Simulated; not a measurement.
A series of calculations on Ti

Part 1: Relaxation

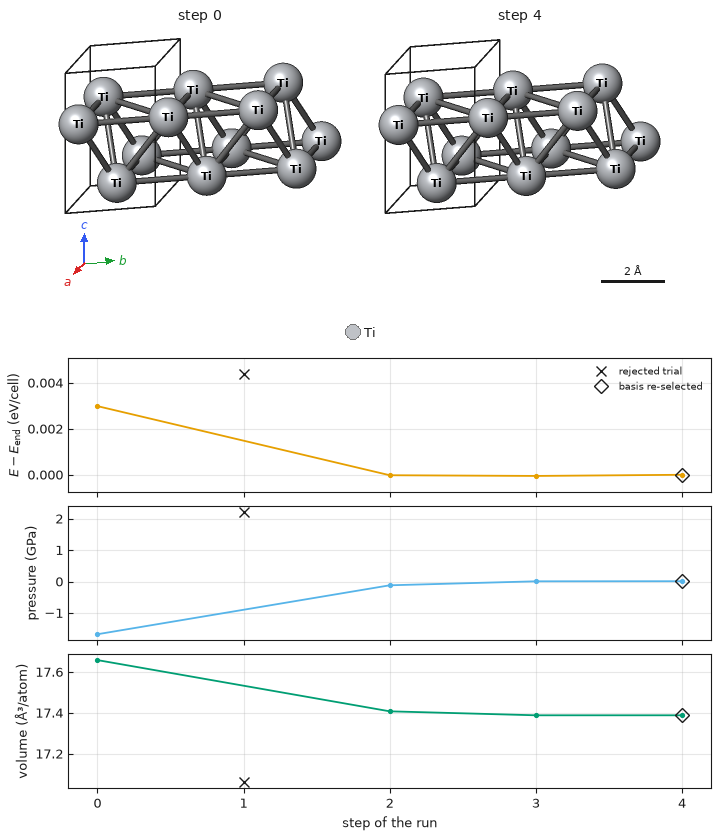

First and last geometry of a relaxation of a crystal of Ti (set up in P6_3/mmc), with the history of the run. A ball-and-stick model of the cell of the calculation, repeated 2 × 3 × 1 with one cell outlined, seen slightly off an axis.

Computed with DFT PBE, scalar-relativistic, plane waves, PAW.

Input file:
```yaml
crystal:
  lattice:
    - [2.9499978604, 0.0, 0.0]
    - [-1.4749989302, 2.5547730882, 0.0]
    - [0.0, 0.0, 4.686]
  atoms:
    - { symbol: Ti, position: [0.3333333333, 0.6666666667, 0.25] }
    - { symbol: Ti, position: [0.6666666667, 0.3333333333, 0.75] }
basis:
  ecutwfc: 420
kpoints:
  mp_grid: { grid: [18, 18, 10] }
hamiltonian:
  xc: pbe
scf:
  occupations: { method: gaussian, width: 0.1 }
output:
  forces: true
  stress: true
  eigenvalues: true
relax:
  adjacent_minimum: "off"
  f_tol: 0.005
  max_steps: 80
  cell: { stress_tol: 0.05 }
```

Launched with:
```bash
dft run input.yaml --threads 1 --pin off --max-ram 2560MiB --backend cpu --events-out ev --progress --plain --runs-dir out
```

Read the history and describe the run.

It converged. The atoms keep their places relative to the cell (all moves are under 0.005 Å). The drawn cell changes as follows: a = b 2.950 → 2.938 Å (−0.4 %), c 4.686 → 4.651 Å (−0.8 %); the volume changes by −1.5 %. Near-neighbour distances that change, for instance: Ti1–Ti2 2.897 → 2.878 Å, Ti1–Ti1 2.950 → 2.938 Å. The space group stays P6_3/mmc (No. 194). The energy falls by 3.0 meV per cell of the calculation in 2 accepted moves (4 points after the start). All forces vanish by symmetry, so only the cell relaxes. The pressure goes from −1.67 to 0.01 GPa. The line search rejected the trial step at point 1 of the run, counted from 0. The SCF was repeated once at an unchanged geometry on a basis and grid sized afresh for the cell, which shifted the energy by 0.1 meV per cell of the calculation at most.

```csv
step,"E − E(0), meV/atom","pressure, GPa","volume, Å³/atom",note
0,0.00,-1.67,17.658,
1,0.70,2.21,17.060,rejected
2,-1.50,-0.12,17.408,
3,-1.52,0.01,17.388,
4,-1.49,0.01,17.388,"same geometry, new basis"
```

Part 2: Relaxation

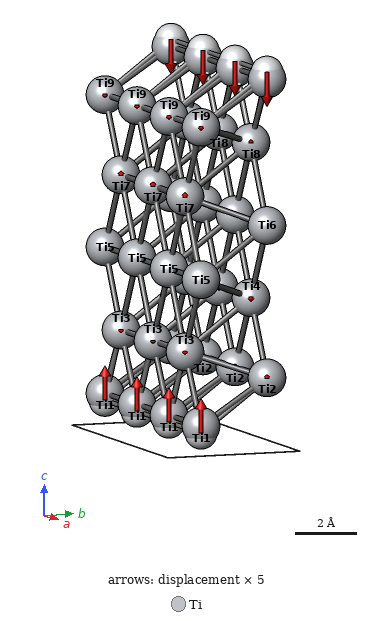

A relaxation of a slab of composition Ti (cut from the P6_3/mmc phase). The starting structure is drawn faded, the final one solid; red arrows show the displacements, magnified 5 times.

A ball-and-stick model of the 3 × 1 repeat of the cell, outlined in the plane, without the vacuum, seen slightly off an axis.

Case: (1 0 0) slab, atoms relaxed. The slab is the (1 0 0) face of Ti.

All numbers below come from DFT PBE, scalar-relativistic, plane waves, PAW. Settings: plane-wave cutoff 420 eV; k-point mesh 12 × 8 × 1; occupations gaussian; smearing width 0.1 eV; no spin polarisation; dipole correction; atoms relaxed in a fixed cell; force threshold 0.02 eV/Å; at most 60 steps.

What happened in the run?

The largest moves relative to the layer's centre, 0.23 Å, are those of Ti atoms. The lattice vectors keep their values. Near-neighbour distances that change, for instance: Ti–Ti 2.938 → 2.714 Å, Ti–Ti 2.878 → 2.763 Å, Ti–Ti 2.938 → 2.879 Å, Ti–Ti 2.938 → 2.966 Å. Bond angles that change, for instance: Ti–Ti–Ti 107.8° → 114.6°, Ti–Ti–Ti 60.0° → 65.6°, Ti–Ti–Ti 59.3° → 63.0°. Over 3 accepted moves (4 points after the start) the energy falls by 0.345 eV per cell of the calculation. The largest force component goes from 1.2 to 0.01 eV/Å. 1 step only repeated the SCF at the same geometry.

Part 3: A change

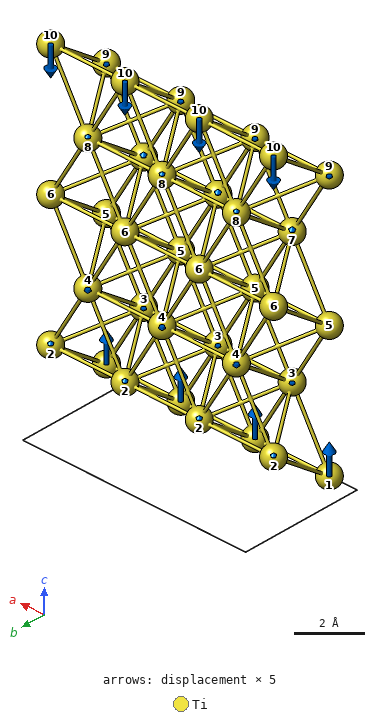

A (1 0 0) slab of Ti as cut from the relaxed bulk. The blue arrows show how the atoms are displaced, magnified 5 times. Style: ball-and-stick. Shown: the 3 × 1 repeat of the cell, outlined in the plane, without the vacuum, from a free direction.

Method: DFT PBE, scalar-relativistic, plane waves, PAW. Settings: plane-wave cutoff 420 eV; occupations gaussian; smearing width 0.1 eV; no spin polarisation. The k-mesh is chosen for each cell (12×8×13, 12×8×1).

Describe the change and its computed effect.

Answer. The atoms of the slab are relaxed at the bulk's in-plane cell. The surface energy (mean of the two faces) falls from 2.46 to 2.25 J/m². The top spacing, between the Ti and Ti planes, goes from 1.70 to 1.49 Å (−12.0 %), the bottom one (Ti to Ti) from 1.70 to 1.49 Å (−12.0 %). The cell stays as it was. The largest moves relative to the layer's centre, 0.23 Å, are those of Ti1 and Ti10. Ti1 goes along the normal (+c). Near-neighbour distances before and after: Ti–Ti 2.938 → 2.714 to 2.968 Å, Ti–Ti 2.878 → 2.763 to 2.891 Å.

Part 4: Scan

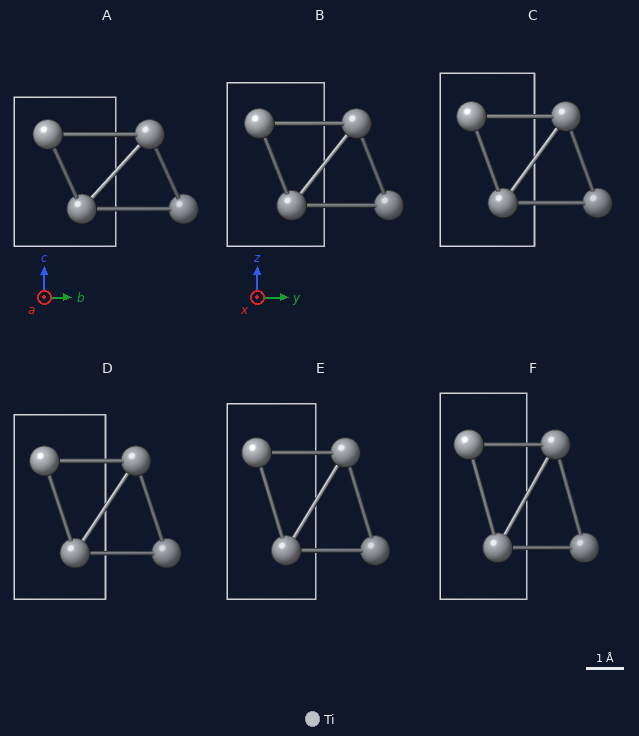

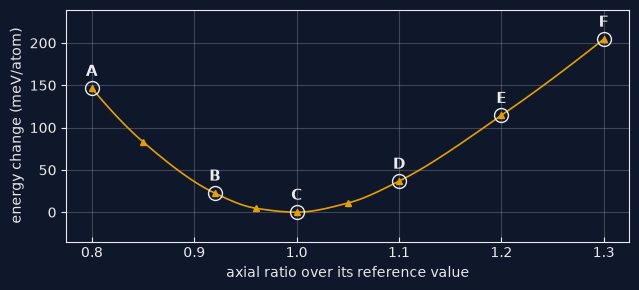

Solid Ti (P6_3/mmc): the ratio of the cell's length along z to its lengths across, counted as 1 for the reference, is changed at fixed volume (a c/a path), with the atoms kept at their fractional coordinates. x, y and z are the Cartesian axes of the input. The lettered frames are marked on the plot. Style: ball-and-stick. Shown: the cell of the calculation, repeated 2 × 2 × 1 with one cell outlined, along the a axis.

Level of theory: DFT PBEsol, scalar-relativistic, plane waves, PAW. Set-up: plane-wave cutoff 420 eV; k-point mesh 24 × 24 × 12; occupations gaussian; smearing width 0.15 eV; no spin polarisation. Energies (free energies at the smearing named) are counted from the cell as listed in its source, which wasn't relaxed.

### Read off the main features of the energy profile.

The lowest computed point lies at the relative ratio 1.00 (0.0 meV/atom). At the ends of the scan the energy is 146.3 meV/atom (0.80) and 204.5 meV/atom (1.30). The unrelaxed reference is under a pressure of −5.9 GPa. The distortion keeps the space group P6_3/mmc. At the relative ratio 1.30 the cell of the drawing goes a 2.950 → 2.703 Å, b 2.950 → 2.703 Å, c 4.686 → 5.582 Å.

Part 5: Scan

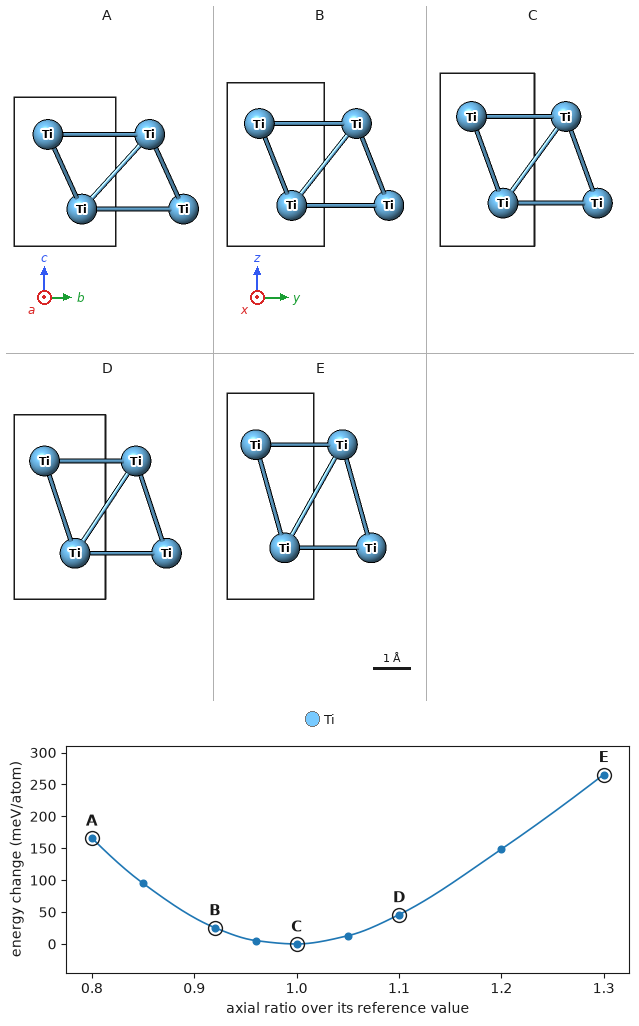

Energy scan for a crystal of Ti (P6_3/mmc), in which the ratio of the cell's length along z to its lengths across, counted as 1 for the reference, is changed at fixed volume (a c/a path), with the atoms kept at their fractional coordinates. x, y and z are the Cartesian axes of the input. The lettered frames are marked on the plot. The picture is a ball-and-stick view of the cell of the calculation, repeated 2 × 2 × 1 with one cell outlined, seen along the a axis.

The calculation used DFT r2SCAN, scalar-relativistic, plane waves, PAW. Set-up: plane-wave cutoff 500 eV; k-point mesh 24 × 24 × 12; occupations gaussian; smearing width 0.15 eV; no spin polarisation. Energies (free energies at the smearing named) are counted from the cell as listed in its source, which wasn't relaxed.

Read off the main features of the energy profile.

Answer. Of the computed points the lowest is at the relative ratio 1.00, 0.0 meV/atom. The end points stand at 166.0 meV/atom (0.80) and 265.6 meV/atom (1.30). The unrelaxed reference is under a pressure of −2.3 GPa. The distortion keeps the space group P6_3/mmc. At the relative ratio 1.30 the cell of the drawing goes a 2.950 → 2.703 Å, b 2.950 → 2.703 Å, c 4.686 → 5.582 Å.

Wall-clock times, where recorded: PBEsol single point (9 runs, 2 atoms), 8.8 to 13 s each; PBE cell relaxation (2 atoms), 36 s; r2SCAN single point (9 runs, 2 atoms), 41 to 61 s each; PBE single point (2 runs, 2 to 10 atoms), 5.4 s to 2.4 min each; PBE relaxation (10 atoms), 12 min. They ran on one thread of various Arm Neoverse and Intel Xeon processors. Each time covers all that its run computed. The hosts were shared, so the times are rough. The program was a development build.
